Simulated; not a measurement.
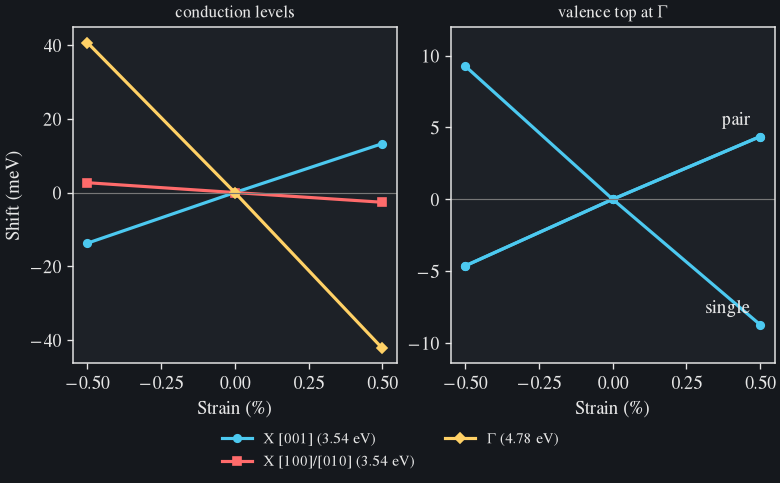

Shifts of the lowest conduction level at the points named, against the centre of the valence top at Γ (unstrained energies in the legend), and the splitting of that top about its centre. Directions are on the cubic axes.

System: rocksalt CaO, space group Fm-3m, 2 atoms in the primitive cell, in a cell relaxed beforehand; cubic a = 4.767 Å. Here the cell is stretched along z by ±0.5 %, with x and y held, and the atoms are carried along without relaxing. Level of theory: PBEsol, all-electron LAPW, no spin polarisation, no spin-orbit coupling, 10×10×10 k mesh.

**How fast does each conduction level move?**

For each 1 % of strain: +27 meV at X [001], −5 meV at X [100]/[010] and −83 meV at Γ.

**What shear deformation potential follows for the X valleys?**

For the X valleys E[001] − E[100] = Ξu (εzz − εxx), and the splitting is +32 meV for 1 %, so Ξu = 3.2 eV.

**How does the valence top split?**

The threefold valence top splits at 27 meV for each 1 % of strain; under tension the single level lies below the pair. With E(single) − E(pair) = 3b (εzz − εxx), b = −0.90 eV.

LDA, GGA and most meta-GGA functionals understate gaps. Spin-orbit coupling, left out here, splits this threefold top even without strain.

Time and hardware: 3 timed runs behind this (inputs of 2 atoms) took 5.5 to 11 s of wall time each, on one thread of Arm Neoverse V2. Launch command: `dft run input.yaml --threads 1 --pin off --max-ram 3072MiB --backend cpu --events-out ev --progress --plain --runs-dir out`. The hosts were shared, so the times are rough. The program was a development build.
